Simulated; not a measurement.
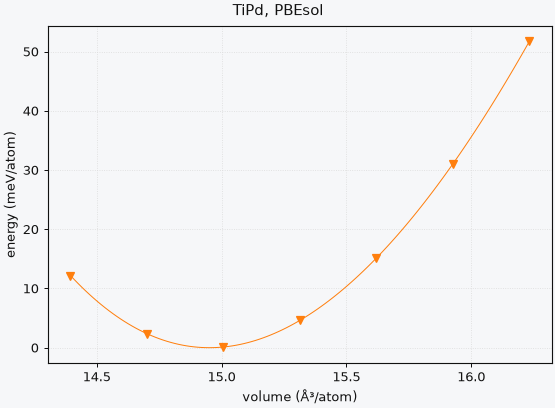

The picture above shows the energy against volume for TiPd, space group P4/mmm (No. 123).

Starting cell:
```yaml
crystal:
  lattice:
    - [2.81471, 0.00000, 0.00000]
    - [0.00000, 2.81471, 0.00000]
    - [0.00000, 0.00000, 3.86576]
  atoms:
    - { symbol: Pd, position: [0.50000, 0.50000, 0.50000] }
    - { symbol: Ti, position: [0.00000, 0.00000, 0.00000] }
```

Computed with an electronic-structure code: plane-wave DFT, no spin polarisation; energies at scaled volumes of the given cell, shape and fractions fixed, counted from the fit's minimum, third-order Birch-Murnaghan fit. Level: PBEsol.

```tsv
setting	value
k mesh	9×9×7
occupations	Fermi–Dirac
smearing width	0.05 eV
potentials	built-in PAW
wave cutoff	420 eV
density cutoff	1680 eV
```

This calculation gives: equilibrium volume 14.95 Å³/atom and bulk modulus 176 GPa.

Now the level changes from PBEsol to LDA. How do these quantities change?

The equilibrium volume falls from 14.95 to 14.51 Å³/atom (−2.9 %) and the bulk modulus rises from 176 to 191 GPa (+8.5 %).

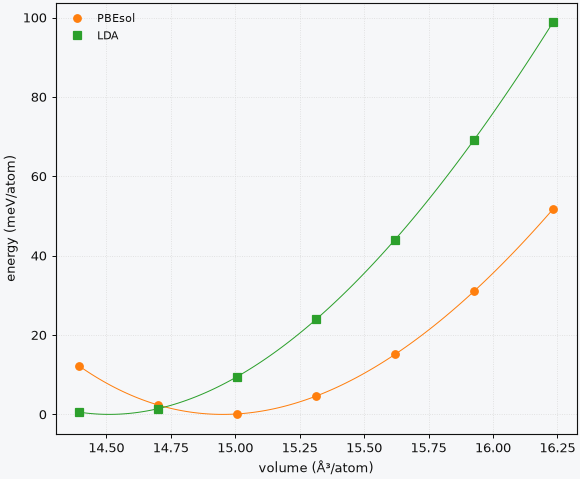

The two results together.

For both, limits of the calculation: the atomic fractions, and in a volume scan the shape, are frozen while scaling, which makes layered, chain and framework solids too stiff.

V0 and the bulk modulus come from third-order Birch–Murnaghan fits.

Wall-clock times with 2 atoms in the input: LDA single point (7 runs), 1.7 to 2.9 s each; PBEsol single point (7 runs), 1.8 to 2.9 s each; LDA equation of state, 15 s; PBEsol equation of state, 16 s. They ran on one thread of Intel Xeon at 2.3 GHz. This isn't a like-for-like benchmark. The hosts were shared, so the times are rough. The program was a development build.
